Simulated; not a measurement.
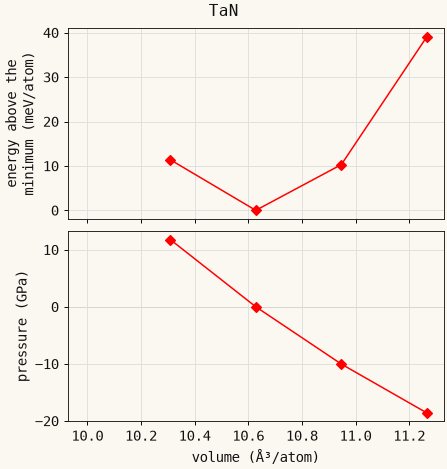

Plotted: energy above the minimum and pressure against volume for TaN, space group P-6m2 (No. 187).

The given structure:
```cif
data_structure
_symmetry_space_group_name_H-M 'P 1'
_symmetry_Int_Tables_number 1
_cell_length_a 2.9240
_cell_length_b 2.9240
_cell_length_c 2.8707
_cell_angle_alpha 90.000
_cell_angle_beta 90.000
_cell_angle_gamma 120.000
_cell_volume 21.26
loop_
_atom_site_label
_atom_site_type_symbol
_atom_site_fract_x
_atom_site_fract_y
_atom_site_fract_z
_atom_site_occupancy
Ta1 Ta 0.33333 0.66667 0.50000 1
N1 N 0.00000 0.00000 0.00000 1
```

Method: third-order Birch-Murnaghan fit to density functional energies at scaled volumes of the given relaxed cell, shape and atoms relaxed at each volume (as far as symmetry leaves them free); energies count from the fitted minimum; plane waves with PAW datasets, Γ-centred k mesh. Level: PBEsol, no spin polarisation.

```tsv
setting	value
wave cutoff	420 eV
k mesh	18×18×14
occupations	Gaussian
smearing width	0.1 eV
```

The point at volume 9.990 Å³/atom is left out of the plot. What does the calculation give there?

| volume (Å³/atom) | energy above the minimum (meV/atom) | pressure (GPa) |
| --- | --- | --- |
| 9.990 | 48.2 | 25.59 |

Wall time of the runs with 2 atoms in the input, where recorded: PBEsol fixed-volume relaxation (4 runs), 18 to 19 s each on one thread of Intel Xeon 6975P-C (Granite Rapids); PBEsol cell relaxation, 2.6 min on one thread of Intel Xeon at 2.5 GHz (Skylake/Cascade Lake). Each time covers all that its run computed. The hosts were shared, and the program was a development build.
